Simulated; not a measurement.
# Single-point calculation, with input and output: MnSb (part 2 of 2)

Continued. System: MnSb (P6₃/mmc, 8 atoms in the cell). Method: DFT, PBE, PAW, plane waves, scalar-relativistic; cutoff 420 eV, 4×4×2 k-mesh, Fermi–Dirac smearing of 0.1 eV, non-collinear spins. The structure derives from an entry of the Crystallography Open Database. It belongs to a series of runs on one base structure; here: opposed moments ++-- along z.

Geometry of the input (Å; fractional positions):
```
4.1570  0.0000  0.0000
-2.0785  3.6001  0.0000
0.0000  0.0000  11.5300
Sb 0.3333  0.6667  0.1250
Sb 0.3333  0.6667  0.6250
Sb 0.6667  0.3333  0.3750
Sb 0.6667  0.3333  0.8750
Mn 0.0000  0.0000  0.0000
Mn 0.0000  0.0000  0.5000
Mn 0.0000  0.0000  0.2500
Mn 0.0000  0.0000  0.7500
```

**Output, continued**
```
  k-point 0: bands = ["-68.9672", "-68.9672", "-68.9672", "-68.9672", "-65.4167", "-65.4167", "-65.4167", "-65.4167", "-37.7283", "-37.7283", "-37.7279", "-37.7279", "-37.7236", "-37.7236", "-37.7236", "-37.7236", "-37.7236", "-37.7236", "-37.7236", "-37.7236", "-34.2531", "-34.2531", "-34.2524", "-34.2524", "-34.2349", "-34.2349", "-34.2349", "-34.2349", "-34.2349", "-34.2349", "-34.2349", "-34.2349", "-16.8348", "-16.8348", "-16.8348", "-16.8348", "-16.8250", "-16.8250", "-16.8250", "-16.8250", "-16.8240", "-16.8240", "-16.8240", "-16.8240", "-16.8234", "-16.8234", "-16.8224", "-16.8224", "-16.8223", "-16.8223", "-16.8214", "-16.8214", "-16.8120", "-16.8120", "-16.8120", "-16.8120", "-16.7893", "-16.7893", "-16.7893", "-16.7893", "-16.7879", "-16.7879", "-16.7879", "-16.7879", "-16.7879", "-16.7879", "-16.7879", "-16.7879", "-16.7872", "-16.7872", "-16.7872", "-16.7872", "0.5163", "0.5163", "1.4931", "1.4931", "1.5721", "1.5721", "3.4276", "3.4276", "6.6689", "6.6689", "8.6213", "8.6213", "8.6213", "8.6213", "8.8584", "8.8584", "8.8637", "8.8637", "8.8637", "8.8637", "9.4018", "9.4018", "9.4643", "9.4643", "9.4643", "9.4643", "9.5173", "9.5173", "9.5173", "9.5173", "10.0914", "10.0914", "10.3979", "10.3979", "10.3979", "10.3979", "11.2371", "11.2371", "11.2371", "11.2371", "11.2989", "11.2989", "12.5334", "12.5334", "12.5334", "12.5334", "12.5573", "12.5573", "12.5573", "12.5573", "12.8067", "12.8067", "12.8067", "12.8067", "12.9026", "12.9026", "13.4644", "13.4644", "13.8202", "13.8202", "13.8202", "13.8202", "14.5595", "14.5595", "14.8973", "14.8973", "14.8973", "14.8973", "15.0759", "15.0759", "15.2230", "15.2230"]
  k-point 1: bands = ["-68.9672", "-68.9672", "-68.9672", "-68.9672", "-65.4167", "-65.4167", "-65.4167", "-65.4167", "-37.7281", "-37.7281", "-37.7281", "-37.7281", "-37.7236", "-37.7236", "-37.7236", "-37.7236", "-37.7236", "-37.7236", "-37.7236", "-37.7236", "-34.2528", "-34.2528", "-34.2528", "-34.2528", "-34.2349", "-34.2349", "-34.2349", "-34.2349", "-34.2349", "-34.2349", "-34.2349", "-34.2349", "-16.8319", "-16.8319", "-16.8319", "-16.8319", "-16.8319", "-16.8319", "-16.8319", "-16.8319", "-16.8231", "-16.8231", "-16.8231", "-16.8231", "-16.8217", "-16.8217", "-16.8217", "-16.8217", "-16.8160", "-16.8160", "-16.8160", "-16.8160", "-16.8160", "-16.8160", "-16.8160", "-16.8160", "-16.7885", "-16.7885", "-16.7885", "-16.7885", "-16.7885", "-16.7885", "-16.7885", "-16.7885", "-16.7876", "-16.7876", "-16.7876", "-16.7876", "-16.7876", "-16.7876", "-16.7876", "-16.7876", "0.7766", "0.7766", "0.7766", "0.7766", "2.6498", "2.6498", "2.6498", "2.6498", "7.7357", "7.7357", "7.7357", "7.7357", "8.7289", "8.7289", "8.7289", "8.7289", "8.7289", "8.7289", "8.7289", "8.7289", "9.4882", "9.4882", "9.4882", "9.4882", "9.4882", "9.4882", "9.4882", "9.4882", "9.5624", "9.5624", "9.5624", "9.5624", "10.7732", "10.7732", "10.7732", "10.7732", "10.7732", "10.7732", "10.7732", "10.7732", "12.5811", "12.5811", "12.5811", "12.5811", "12.5811", "12.5811", "12.5811", "12.5811", "12.8065", "12.8065", "12.8065", "12.8065", "13.2948", "13.2948", "13.2948", "13.2948", "13.2948", "13.2948", "13.2948", "13.2948", "13.3997", "13.3997", "13.3997", "13.3997", "15.0923", "15.0923", "15.0923", "15.0923", "15.0923", "15.0923", "15.0923", "15.0923"]
  k-point 2: bands = ["-68.9672", "-68.9672", "-68.9672", "-68.9672", "-65.4167", "-65.4167", "-65.4167", "-65.4167", "-37.7283", "-37.7283", "-37.7278", "-37.7278", "-37.7242", "-37.7242", "-37.7242", "-37.7242", "-37.7238", "-37.7238", "-37.7238", "-37.7238", "-34.2531", "-34.2531", "-34.2523", "-34.2523", "-34.2357", "-34.2357", "-34.2357", "-34.2357", "-34.2352", "-34.2352", "-34.2351", "-34.2351", "-16.8354", "-16.8354", "-16.8329", "-16.8329", "-16.8295", "-16.8295", "-16.8291", "-16.8291", "-16.8247", "-16.8247", "-16.8239", "-16.8239", "-16.8223", "-16.8223", "-16.8202", "-16.8202", "-16.8168", "-16.8168", "-16.8165", "-16.8165", "-16.8163", "-16.8163", "-16.8116", "-16.8116", "-16.7889", "-16.7889", "-16.7880", "-16.7880", "-16.7874", "-16.7874", "-16.7869", "-16.7869", "-16.7859", "-16.7859", "-16.7845", "-16.7845", "-16.7841", "-16.7841", "-16.7840", "-16.7840", "1.1428", "1.1428", "2.0110", "2.0110", "2.0610", "2.0610", "3.4131", "3.4131", "7.4059", "7.4059", "7.8802", "7.8802", "8.1259", "8.1259", "8.1977", "8.1977", "8.7636", "8.7636", "8.8680", "8.8680", "8.9206", "8.9206", "9.1048", "9.1048", "9.3619", "9.3619", "9.3644", "9.3644", "9.3882", "9.3882", "9.6542", "9.6542", "9.9817", "9.9817", "10.4740", "10.4740", "10.5592", "10.5592", "10.7981", "10.7981", "10.8146", "10.8146", "10.9259", "10.9259", "11.8822", "11.8822", "12.0720", "12.0720", "12.5451", "12.5451", "12.5573", "12.5573", "12.6948", "12.6948", "13.0747", "13.0747", "13.2635", "13.2635", "13.3086", "13.3086", "13.4363", "13.4363", "13.6505", "13.6505", "13.9365", "13.9365", "14.0569", "14.0569", "14.7299", "14.7299", "15.4778", "15.4778"]
  k-point 7: bands = ["-68.9672", "-68.9672", "-68.9672", "-68.9672", "-65.4167", "-65.4167", "-65.4167", "-65.4167", "-37.7280", "-37.7280", "-37.7280", "-37.7280", "-37.7245", "-37.7245", "-37.7245", "-37.7245", "-37.7241", "-37.7241", "-37.7241", "-37.7241", "-34.2526", "-34.2526", "-34.2526", "-34.2526", "-34.2362", "-34.2362", "-34.2362", "-34.2362", "-34.2357", "-34.2357", "-34.2357", "-34.2357", "-16.8356", "-16.8356", "-16.8356", "-16.8356", "-16.8303", "-16.8303", "-16.8303", "-16.8303", "-16.8273", "-16.8273", "-16.8273", "-16.8273", "-16.8159", "-16.8159", "-16.8159", "-16.8159", "-16.8147", "-16.8147", "-16.8147", "-16.8147", "-16.8141", "-16.8141", "-16.8141", "-16.8141", "-16.7879", "-16.7879", "-16.7879", "-16.7879", "-16.7851", "-16.7851", "-16.7851", "-16.7851", "-16.7834", "-16.7834", "-16.7834", "-16.7834", "-16.7817", "-16.7817", "-16.7817", "-16.7817", "2.3391", "2.3391", "2.3391", "2.3391", "3.0634", "3.0634", "3.0634", "3.0634", "7.1999", "7.1999", "7.1999", "7.1999", "7.5400", "7.5400", "7.5400", "7.5400", "8.2709", "8.2709", "8.2709", "8.2709", "8.9240", "8.9240", "8.9240", "8.9240", "9.2551", "9.2551", "9.2551", "9.2551", "9.5824", "9.5824", "9.5824", "9.5824", "9.7830", "9.7830", "9.7830", "9.7830", "10.1096", "10.1096", "10.1096", "10.1096", "10.4268", "10.4268", "10.4268", "10.4268", "11.5429", "11.5429", "11.5429", "11.5429", "12.0549", "12.0549", "12.0549", "12.0549", "12.6981", "12.6981", "12.6981", "12.6981", "13.0113", "13.0113", "13.0113", "13.0113", "13.3733", "13.3733", "13.3733", "13.3733", "14.0177", "14.0177", "14.0177", "14.0177", "14.9825", "14.9825", "14.9825", "14.9825"]
```

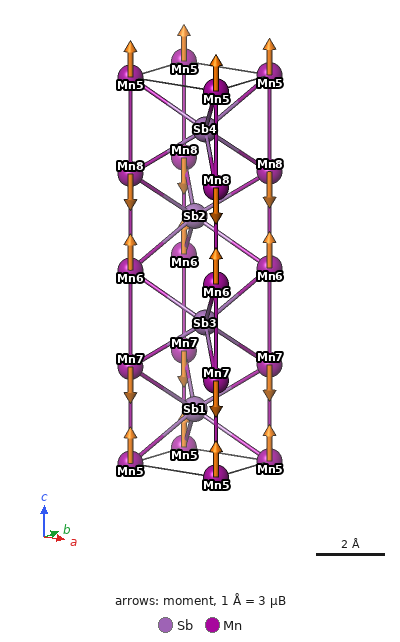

Fig. 1: Magnetic moments of the sites as orange arrows (ball-and-stick view of the cell of the calculation, seen slightly off an axis; atoms are numbered from 1 in the order of the input); small moments hardly show. Site moments: all 4 Mn atoms (3.36 μB). They are counted near the atoms and needn't add up to the moment of the cell.

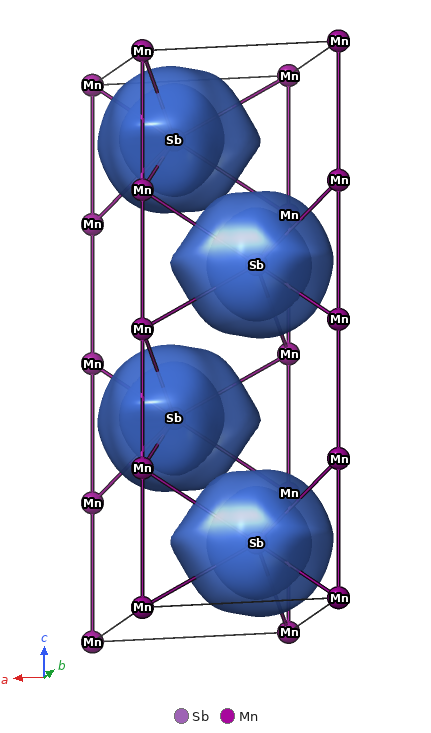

Fig. 2: Isosurface of the electron localisation function at 0.4 (blue), seen at an oblique angle. Core shells and regions of very low density are left out. Sticks mark near contacts. The outline is the calculation cell. Along the contacts the grid gives the following. Mn–Sb (2.80 Å): the ELF is about 0.50 at the midpoint (no shared electron pair). Mn–Mn (2.88 Å): the ELF is about 0.30 at the midpoint; no shared electron pair. The plotted fields are those of the smooth pseudo-waves, so they aren't physical inside the PAW spheres.

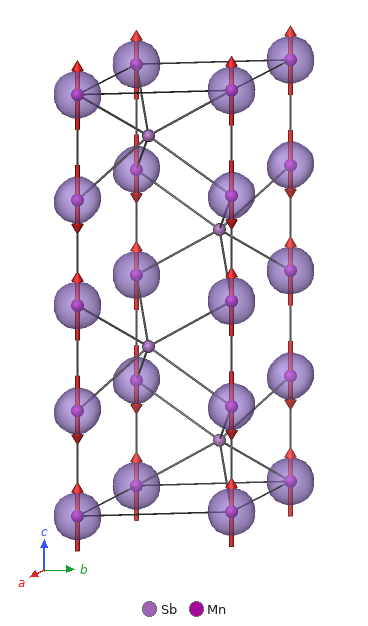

Fig. 3: Isosurface of the size of the magnetisation density at 0.8 e/Å³ (purple), with the spin moments of the magnetic sites as arrows; seen slightly off an axis. The outline is the calculation cell. Spin moments: Mn 3.4 μB.

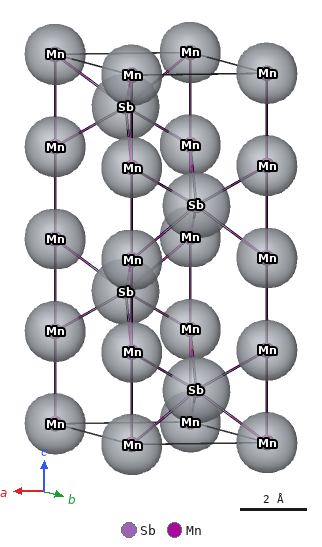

Fig. 4: Isosurface of the valence charge density (pseudo) at 0.5 e/Å³ (grey), seen at an oblique angle. Sticks mark near contacts. The outline is the calculation cell. At this value the density breaks into separate islands; it holds about 80 % of the electrons treated as valence (semicore included). It is pinched off along the Mn–Sb (2.80 Å) and Mn–Mn (2.88 Å) contacts. On the grid the lowest density along these lines, outside the cores, is 0.29 e/Å³ (Mn–Sb, 2.80 Å) and 0.2 e/Å³ (Mn–Mn, 2.88 Å).

Timing: the run behind this (8 atoms in its input) took 22 s on 4 threads of Intel Xeon Platinum 8259CL (Skylake/Cascade Lake), with a peak memory of 1.5 GiB. The command was `dft run input.yaml --threads 4 --pin off --max-ram 9216MiB --backend cpu --events-out ev --progress --plain --runs-dir out`. The host was shared with other jobs. The program was a development build.
